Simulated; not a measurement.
A periodic structure is given below.

```cif
data_structure
_symmetry_space_group_name_H-M 'P 1'
_symmetry_Int_Tables_number 1
_cell_length_a 2.9428
_cell_length_b 2.9428
_cell_length_c 2.8444
_cell_angle_alpha 90.000
_cell_angle_beta 90.000
_cell_angle_gamma 120.000
_cell_volume 21.33
loop_
_atom_site_label
_atom_site_type_symbol
_atom_site_fract_x
_atom_site_fract_y
_atom_site_fract_z
_atom_site_occupancy
Ta1 Ta 0.33333 0.66667 0.55203 1
N1 N 0.00000 0.00000 0.94797 1
```

Summarise the structure in words.

Its composition is TaN. Space group P3m1 (No. 156), lattice primitive hexagonal. Cell content 1 Ta, 1 N; Z = 1. Ta bonds to eight Ta and six N (2.84 to 2.94 Å to Ta, 2.04 to 2.42 Å to N). N is coordinated by six Ta in a distorted trigonal prismatic arrangement at 2.04 to 2.42 Å. The bonds build a three-dimensional framework.

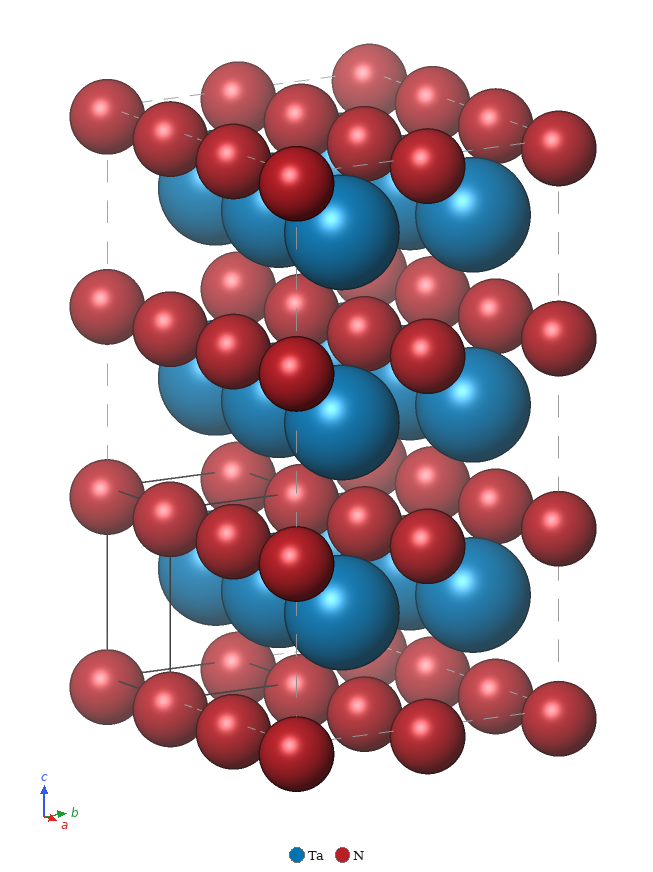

Crystal structure, spheres-only style, seen slightly off an axis. The structure is repeated 3×2×3 times; solid lines mark one conventional unit cell. Colours: tantalum blue, nitrogen red.

Starting structure: a structure as deposited in the Crystallography Open Database. The cell was then strained or its atoms displaced on purpose. It was run through an electronic-structure code as a DFT input.

At this level of theory the cell isn't at rest (compressed, at 28 GPa and force components up to 5.0 eV/Å), so its distances can differ from those at equilibrium, the more so the softer the solid.

The PBE single point behind this (2 atoms in its input) took 23 s of wall time on one thread (processor not recorded). Command: `dft run input.yaml --threads 1 --pin off --max-ram 1331MiB --backend cpu --events-out ev --progress --plain --runs-dir out`. The program was a development build.
